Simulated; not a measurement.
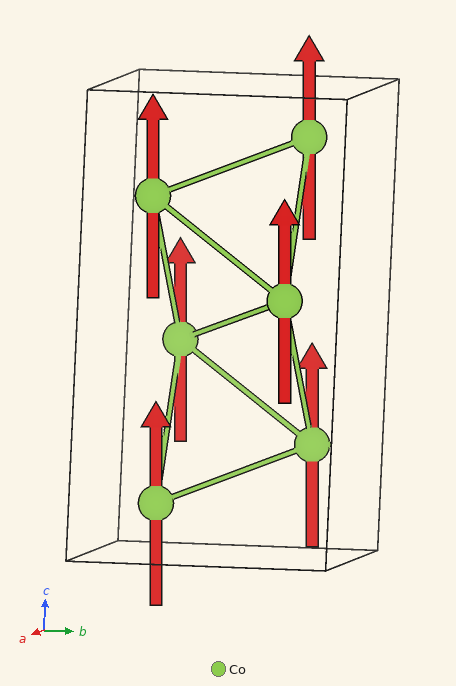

View slightly off an axis, drawn as a ball-and-stick model. One cell (the run's own, in a reduced setting) is framed, with atoms on its boundary repeated. Arrows are the site magnetic moments above 0.25 μB; longer means larger, and red and blue are up and down (without spin-orbit coupling the axis itself is arbitrary).

This is the state reached for Co. Theory: DFT PBE, scalar-relativistic, plane waves, PAW. Numerical settings: 420 eV cutoff, k-points about 0.19 Å⁻¹ apart, Gaussian smearing of 0.1 eV, collinear spins.

**What do the arrows say about the order?**

Ferromagnetic (within this cell). Site moments: 6 Co +1.7 μB. The net spin moment of the whole cell is 9.4 μB, including what lies between the atoms and on sites without an arrow.

Provenance: a structure based on an entry of the Materials Project. It was relaxed with DFT PBE, scalar-relativistic, plane waves, PAW under a constraint or pressure on the cell, so some stress remains.

The PBE cell relaxation behind this (6 atoms in its input) took 89 s on 8 threads of Arm Neoverse V2, with a peak memory of 1.6 GiB. Launch command: `dft run input.yaml --threads 8 --pin off --max-ram 20480MiB --backend cpu --events-out ev --progress --plain --runs-dir out`. The host was shared with other jobs. The program was a development build.
